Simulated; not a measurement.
# BiBrO (P4/nmm): further runs, part 2 of 2

The steps go on from the part before.

### 4 Relaxation of cell and atoms, BLYP+D4

input.yaml

```yaml
crystal:
  lattice:
    - [3.916, 0.0, 0.0]
    - [0.0, 3.916, 0.0]
    - [0.0, 0.0, 8.077]
  atoms:
    - { symbol: Bi, position: [0.5, 0.0, 0.846] }
    - { symbol: Bi, position: [0.0, 0.5, 0.154] }
    - { symbol: Br, position: [0.5, 0.0, 0.347] }
    - { symbol: Br, position: [0.0, 0.5, 0.653] }
    - { symbol: O, position: [0.5, 0.5, 0.0] }
    - { symbol: O, position: [0.0, 0.0, 0.0] }
hamiltonian:
  xc: blyp
  pseudopotentials: { kind: paw }
  dispersion: d4
kpoints:
  mp_grid: { grid: [7, 7, 4] }
scf:
  occupations: { method: fermi_dirac, width: 0.05 }
output:
  forces: true
  stress: true
relax:
  f_tol: 0.01
  max_steps: 40
  cell: { stress_tol: 0.05 }
```

Potentials or basis: built-in PAW.

Command:

```console
dft run input.yaml --threads 2 --pin off --max-ram 5632MiB --backend cpu --events-out ev --progress --plain --runs-dir out
```

The log of the run:

```text
Warning: RAYON_NUM_THREADS=2 ignored (pool sized by the plan → 2); use --threads N
Engine: dft, x86_64-unknown-linux-gnu
Pseudopotentials: kind: paw
Pseudopotential: Bi, paw, valence charge 15, recommended cutoff 420 eV (normal), Bi.paw
Pseudopotential: Br, paw, valence charge 7, recommended cutoff 420 eV (normal), Br.paw
Pseudopotential: O, paw, valence charge 6, recommended cutoff 420 eV (normal), O.paw
Functional definition: BLYP
  parameter beta = 0.0042
  parameter a = 0.04918
  parameter b = 0.132
  parameter c = 0.2533
  parameter d = 0.349
  exchange = b88_x(beta = beta)
  correlation = lyp_c(a = a, b = b, c = c, d = d)
Crystal: 6 atoms, lattice volume = 123.861 Å³
Basis set: ecut = 420 eV, 2419 PW (Γ), exchange–correlation on 54×54×108 points (8 copies of the dense FFT grid, shifted against one another)
Bands: 34, of which v1, the nominal top of the filled ones, is band 28 counted from 1 (27 counted from 0)
Symmetry: 16 space group operations
Space group: P4/nmm (ITA 129), of the structure as read, at distance tolerance 5.0e-5 Å
k-points: 30 of 196
Non-local potential: Bi, projectors of the file, l = 0: 2, l = 1: 2, l = 2: 2, l = 3: 2
Non-local potential: Br, projectors of the file, l = 0: 2, l = 1: 2, l = 2: 2
Non-local potential: O, projectors of the file, l = 0: 2, l = 1: 2, l = 2: 1
PAW form: soft (Blöchl's): semilocal exchange-correlation on the pseudo side does not see the compensation charge
PAW frozen core: Bi, regenerated for the run's functional, and the local potential with it (the file was generated under x = pbe(κ = 0.804, μ = 0.2195149727645171), c = pbe(β = 0.06672455060314922))
PAW frozen core: Br, regenerated for the run's functional, and the local potential with it (the file was generated under x = pbe(κ = 0.804, μ = 0.2195149727645171), c = pbe(β = 0.06672455060314922))
PAW frozen core: O, regenerated for the run's functional, and the local potential with it (the file was generated under x = pbe(κ = 0.804, μ = 0.2195149727645171), c = pbe(β = 0.06672455060314922))
PAW one-centre angular grid: Bi, 590 points (default); XC on 64 Gauss nodes
PAW one-centre angular grid: Br, 110 points (default); XC on 64 Gauss nodes
PAW one-centre angular grid: O, 110 points (default); XC on 64 Gauss nodes
Initial density: superposition of atomic densities (neutral atoms: chi_scale 0, normalization atom), corrected by the library's trained network
Initial wavefunctions: pseudopotential atomic-orbital guess
Functional: x = b88, c = lyp
SCF iter   1: F=—  HF=-31584.234841 eV  |F-HF|=—  |Δ(HF+E_count)|=         —  Δρ=1.42e-2  dr2=2.14e-1  ethr=1.77e-3  ⟨swp⟩=6.8  Hψ=4684  notcnv=0
preconditioner: auto → Resta (q_TF=auto, 2.390 Å⁻¹)  ε∞=3.3  [insulator: Δε(μ)=2.371 eV  Ē_g=16.487 eV  σ=0.050 eV  W_gap=1.00  n_scr=30 (ndim 8)  ℏωp=25.0 eV  f_vac=0.002  D(μ)=0.00/eV (n_scr^D=0)  ε∞_Penn≈3.3]
SCF iter   2: F=—  HF=-31584.187455 eV  |F-HF|=—  |Δ(HF+E_count)|=   4.74e-2  Δρ=4.54e-3  dr2=2.87e-2  ethr=3.83e-4  ⟨swp⟩=2.1  Hψ=1716  notcnv=0  defer=48
SCF iter   3: F=—  HF=-31584.181424 eV  |F-HF|=—  |Δ(HF+E_count)|=   6.03e-3  Δρ=7.23e-4  dr2=4.72e-4  ethr=5.13e-5  ⟨swp⟩=2.5  Hψ=1624  notcnv=0  defer=48
SCF iter   4: F=—  HF=-31584.181480 eV  |F-HF|=—  |Δ(HF+E_count)|=   5.60e-5  Δρ=1.73e-4  dr2=5.74e-5  ethr=8.43e-7  ⟨swp⟩=3.1  Hψ=1670  notcnv=0  defer=48
SCF iter   5: F=—  HF=-31584.181517 eV  |F-HF|=—  |Δ(HF+E_count)|=   3.70e-5  Δρ=3.19e-5  dr2=1.01e-6  ethr=1.03e-7  ⟨swp⟩=2.2  Hψ=1389  notcnv=0  defer=48
SCF iter   6: F=-31584.181518 eV  HF=-31584.181518 eV  |F-HF|=1.04e-8  |Δ(HF+E_count)|=   1.32e-6  Δρ=6.98e-6  dr2=7.29e-8  ethr=1.79e-10  ⟨swp⟩=6.6  Hψ=4705  notcnv=0
SCF 1 converged in 6 iterations: F = -31584.181518 eV  dr2 = 7.29e-8
relax step   1: F+E_penalty+E_count = -31584.18151838 eV  Δ(F+E_penalty+E_count) = +0.000e0 eV  max|allowed force component| = 5.869e-1 eV/Å  Δτ_max = 0.0000 Å  P = +3.340 GPa  Ω = 123.861 Å³  (6 SCF iters, dr2 threshold 1.00e-7 eV, accepted)
Crystal: 6 atoms, lattice volume = 129.058 Å³
Basis set: ecut = 420 eV, 2499 PW (Γ), exchange–correlation on 54×54×108 points (8 copies of the dense FFT grid, shifted against one another)
[... 83 lines left out ...]
eigensolver tolerance schedule: the retry pair's looser diagonalisation over-reported the residual by 13091.94 of it (diagonalisation noise at an unbounded share of the residual, at the tolerance the schedule requests for it); recorded, not acted on — ethr = c·dr2/N_el stays at c = 1.0e-1
preconditioner: auto → Resta (q_TF=auto, 2.379 Å⁻¹)  ε∞=3.3  [insulator: Δε(μ)=2.228 eV  Ē_g=16.241 eV  σ=0.050 eV  W_gap=1.00  n_scr=38 (ndim 8)  ℏωp=24.6 eV  f_vac=0.004  D(μ)=0.00/eV (n_scr^D=0)  ε∞_Penn≈3.3]
SCF iter   2: F=—  HF=-31584.231896 eV  |F-HF|=—  |Δ(HF+E_count)|=   4.96e-6  Δρ=4.16e-6  dr2=2.90e-9  ethr=2.42e-11  ⟨swp⟩=4.6  Hψ=2916  notcnv=0
SCF iter   3: F=—  HF=-31584.231896 eV  |F-HF|=—  |Δ(HF+E_count)|=   1.48e-7  Δρ=1.07e-6  dr2=2.65e-10  ethr=5.18e-12  ⟨swp⟩=2.0  Hψ=1588  notcnv=0
iter 4 did not close the SCF: its close was put off for the readings that it lacked (scf_convergence_deferred on its scf_iter line)
SCF iter   4: F=-31584.231896 eV  HF=-31584.231896 eV  |F-HF|=2.62e-10  |Δ(HF+E_count)|=   8.91e-9  Δρ=2.23e-7  dr2=1.43e-11  ethr=1.00e-12  ⟨swp⟩=2.6  Hψ=1496  notcnv=0
iter 5 did not close the SCF: its close was put off for the readings that it lacked (scf_convergence_deferred on its scf_iter line)
SCF iter   5: F=-31584.231896 eV  HF=-31584.231896 eV  |F-HF|=7.28e-12  |Δ(HF+E_count)|=  2.69e-10  Δρ=2.06e-8  dr2=5.94e-13  ethr=1.00e-12  ⟨swp⟩=1.0  Hψ=1020  notcnv=0
iter 6 did not close the SCF: its close was put off for the readings that it lacked (scf_convergence_deferred on its scf_iter line)
SCF iter   6: F=-31584.231896 eV  HF=-31584.231896 eV  |F-HF|=3.64e-12  |Δ(HF+E_count)|=  3.64e-12  Δρ=7.23e-9  dr2=9.46e-14  ethr=1.00e-12  ⟨swp⟩=1.0  Hψ=1020  notcnv=0
iter 7 did not close the SCF: its close was put off for the readings that it lacked (scf_convergence_deferred on its scf_iter line)
SCF iter   7: F=-31584.231896 eV  HF=-31584.231896 eV  |F-HF|=0.00e0  |Δ(HF+E_count)|=  3.64e-12  Δρ=2.42e-9  dr2=7.30e-15  ethr=1.00e-12  ⟨swp⟩=1.0  Hψ=1020  notcnv=0
SCF iter   8: F=-31584.231896 eV  HF=-31584.231896 eV  |F-HF|=3.64e-12  |Δ(HF+E_count)|=    0.00e0  Δρ=7.37e-10  dr2=6.99e-16  ethr=1.00e-12  ⟨swp⟩=2.1  Hψ=2507  notcnv=0
SCF 8 converged in 8 iterations: F = -31584.231896 eV  dr2 = 6.99e-16
relax step   8: F+E_penalty+E_count = -31584.23189569 eV  Δ(F+E_penalty+E_count) = -2.962e-4 eV  max|allowed force component| = 1.308e-3 eV/Å  Δτ_max = 0.0000 Å  P = +0.003 GPa  Ω = 127.278 Å³  stress off target by 1.27e-2 GPa  SCF on the basis re-selected at this cell (its energy is not comparable with the rows above)  (8 SCF iters)
basis re-selected at this cell: Δ(F+E_penalty+E_count) = -2.962e-4 eV, ΔP = +0.001 GPa vs the last step (what re-selecting the basis moved, of the pressure what is left beyond the Pulay correction that the steps carried, after the strain that the cell walked since its last selection, with what the two solves' SCF thresholds leave and, on support functions, any second-order correction that the steps lacked; it is no measure of the basis error at this ecutwfc). This SCF's stress stands 1.27e-2 GPa from its target on what of the cell is left free (relax.cell.stress_tol is 5.00e-2 GPa) and its largest allowed force component is 1.31e-3 eV/Å (relax.f_tol is 1.00e-2 eV/Å): within both
SCF converged after 8 iterations
Free energy (F): -31584.231896 eV
Harris-Foulkes:  -31584.231896 eV  (|F-HF|=3.64e-12)
Internal energy: -31584.231896 eV  (E = F + TS)
E sigma→0 (E₀):  -31584.231896 eV
Fermi energy:    8.709951 eV
--- Per-component energies (eV) ---
  E_band       = -221.868541
  E_kinetic    = 1222.301370
  E_local      = -5379.227114  (includes V_loc(G=0)·N_el)
  E_nonlocal   = 1362.106971
  E_hartree    = 1955.445054
  E_xc         = -974.211082
  E_vxc        = -675.017886  (∫ρ·V_xc dr)
  E_paw        = -26227.314907  (= ΣΔE_a)
  E_vpaw       = -662.925904  (= ΣTr[D̂ρ^β])
  E_aug_tail   = 0.003915  (compensation charges beyond the density's cutoff)
  E_ewald      = -3539.437521
  E_disp       = -3.885999  (pairwise vdW)
  E_core_change = -0.012582  (= ΣΔE_core)
  E_smearing   = -0.000000  (= −TS)
  E_closure    = 0.000000  (closes the sum)
  Σ components = -31584.231896   (vs F -31584.231896, Δ=0.00e0)
--- Forces (eV/Å), atoms counted from 1 ---
  atom   1  Bi    -0.00000000     0.00000000     0.00130841
  atom   2  Bi     0.00000000    -0.00000000    -0.00130841
  atom   3  Br     0.00000000    -0.00000000     0.00009210
  atom   4  Br    -0.00000000     0.00000000    -0.00009210
  atom   5  O      0.00000000     0.00000000     0.00000000
  atom   6  O     -0.00000000    -0.00000000     0.00000000
  max |Σ_I F_I| component: 1.39e-16 eV/Å
--- Stress (GPa, compression-positive) ---
       -0.001569       0.000000       0.000000
        0.000000      -0.001569      -0.000000
        0.000000      -0.000000       0.012693
  P = ⅓ Tr σ = 0.0032 GPa (0.032 kbar)
--- Relaxed structure (6 steps of the walk, 6 accepted, 2 SCFs on fresh bases) ---
  F+E_penalty+E_count = -31584.23189569 eV   max|allowed force component| = 1.308e-3 eV/Å   (the final SCF, on the basis selected at the relaxed cell)
  cell:  # Å, volume = 127.2783 Å³
    - [3.9643107862598845, 2.2694952499720968e-34, 1.6040130490688204e-33]
    - [-7.564984166573655e-35, 3.9643107862598845, -1.891246041643414e-34]
    - [3.942261866077978e-33, -3.900815699273201e-34, 8.098770401518106]
  atoms:
    - { symbol: Bi, position: [0.5, -2.0492104447429726e-35, 0.8434289991017685] }
    - { symbol: Bi, position: [-5.094849468242218e-34, 0.5, 0.15657100089823128] }
    - { symbol: Br, position: [0.5, 2.868894622640162e-35, 0.3494927849983152] }
    - { symbol: Br, position: [-6.078470481718844e-34, 0.5, 0.6505072150016847] }
    - { symbol: O, position: [0.5, 0.5, 5.1456089239335266e-20] }
    - { symbol: O, position: [1.012053808397436e-33, -2.0492104447429734e-35, 5.1456089239335025e-20] }
```

It took 28 s on 2 threads of Intel Xeon 6975P-C (Granite Rapids), shared host; peak memory 0.51 GiB.

Results:

```yaml
Free_energy: -31584.2319 eV
Relaxed_volume: 21.21 Å³/atom
Relaxed_cell: a = 3.964 Å, b = 3.964 Å, c = 8.099 Å, α = 90.00°, β = 90.00°, γ = 90.00°
Space_group_after_relaxing: P4/nmm (No. 129)
Energy_gained_by_relaxing: 8.4 meV/atom
Ionic_steps: 8
Pressure_after_relaxing: 0.0 GPa
Band_gap_on_the_k_mesh: 2.23 eV
```

Step by step:
```
step  energy change (eV)  largest force (eV/Å)  volume (Å³)
   1              0.0000                0.5869       123.86
   2             -0.0194                0.4463       129.06
   3             -0.0424                0.0435       127.69
   4             -0.0442                0.0216       126.96
   5             -0.0440                0.0015       127.16
   6             -0.0503                0.0005       127.16
   7             -0.0501                0.0013       127.28
   8             -0.0504                0.0013       127.28
```

Final structure:
```cif
data_structure
_symmetry_space_group_name_H-M 'P 1'
_symmetry_Int_Tables_number 1
_cell_length_a 3.9643
_cell_length_b 3.9643
_cell_length_c 8.0988
_cell_angle_alpha 90.000
_cell_angle_beta 90.000
_cell_angle_gamma 90.000
_cell_volume 127.28
loop_
_atom_site_label
_atom_site_type_symbol
_atom_site_fract_x
_atom_site_fract_y
_atom_site_fract_z
_atom_site_occupancy
Bi1 Bi 0.50000 0.00000 0.84343 1
Bi2 Bi 0.00000 0.50000 0.15657 1
Br1 Br 0.50000 0.00000 0.34949 1
Br2 Br 0.00000 0.50000 0.65051 1
O1 O 0.50000 0.50000 0.00000 1
O2 O 0.00000 0.00000 0.00000 1
```

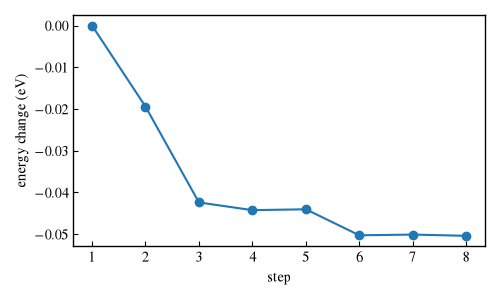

Energy along the run.

Caveat: odd divisions of the mesh miss points on the zone boundary, where band edges often lie, so the gap on the mesh can be too wide; the plane-wave basis is chosen anew once the cell has moved, so the energies of steps on either side of that aren't comparable; spin-orbit coupling is left out, which moves the levels of the heavy elements. A k mesh can miss the band edges.

### 5 Single point, PBE

input.yaml, as its differences from that of step 4:

```diff
@@ -13,5 +13,4 @@
 hamiltonian:
-  xc: blyp
+  xc: pbe
   pseudopotentials: { kind: paw }
-  dispersion: d4
 kpoints:
@@ -19,3 +18,3 @@
 scf:
-  occupations: { method: fermi_dirac, width: 0.05 }
+  occupations: { method: gaussian, width: 0.015 }
 output:
@@ -23,5 +22,2 @@
   stress: true
-relax:
-  f_tol: 0.01
-  max_steps: 40
-  cell: { stress_tol: 0.05 }
+  eigenvalues: true
```

Command:

```console
dft run input.yaml --threads 2 --pin off --max-ram 5632MiB --backend cpu --events-out ev --progress --plain --runs-dir out
```

It took 2.9 s on 2 threads of Intel Xeon 6975P-C (Granite Rapids), shared host; peak memory 0.47 GiB.

The run converged. Its results:

- Free energy: -31496.0047 eV
- Pressure: 4.0 GPa
- Largest force: 0.409 eV/Å
- Band gap on the k mesh: 2.18 eV, indirect (least direct gap 2.37 eV)

Forces on the atoms (eV/Å):
```
Bi   0.000  0.000 -0.409
Bi   0.000  0.000  0.409
Br   0.000  0.000 -0.013
Br   0.000  0.000  0.013
O    0.000  0.000  0.000
O    0.000  0.000  0.000
```

Stress tensor (GPa, compression positive):
```
4.00 0.00 0.00
0.00 4.00 0.00
0.00 0.00 3.87
```

Levels at points of the mesh, in eV from the valence-band top:
| k point | band 25 | band 26 | band 27 | band 28 | band 29 | band 30 | band 31 | band 32 |
| --- | --- | --- | --- | --- | --- | --- | --- | --- |
| (0.00, 0.00, 0.00) | -1.08 | -0.81 | -0.81 | -0.70 | 2.37 | 3.30 | 4.97 | 4.97 |
| (0.00, 0.00, -0.50) | -0.95 | -0.51 | -0.51 | -0.19 | 2.18 | 2.55 | 4.80 | 4.80 |

Caveat: odd divisions of the mesh miss points on the zone boundary, where band edges often lie, so the gap on the mesh can be too wide; spin-orbit coupling is left out, which moves the levels of the heavy elements.

### 6 Overview

```csv
task,level,cell,smearing,gap on the mesh (eV),pressure (GPa),V0 (Å³/atom)
relaxation of cell and atoms,revPBE+D4,relaxed,fermi-dirac 0.05 eV,2.21,0.0,20.67
relaxation of cell and atoms,BLYP+D3(BJ),relaxed,fermi-dirac 0.05 eV,2.23,0.0,20.92
relaxation of cell and atoms,BLYP+D4,relaxed,fermi-dirac 0.05 eV,2.23,0.0,21.21
single point,PBE,as given,gaussian 0.015 eV,2.18,4.0,-
```

Alike in all rows: potentials or basis built-in PAW; no spin polarisation; k mesh 7 × 7 × 4; cutoff (eV) 420.

Caveats: odd divisions of the mesh miss points on the zone boundary, where band edges often lie, so the gap on the mesh can be too wide; spin-orbit coupling is left out, which moves the levels of the heavy elements; the plane-wave basis is chosen anew once the cell has moved, so the energies of steps on either side of that aren't comparable (some runs).

Absolute energies hang on the potentials; compare differences alone.
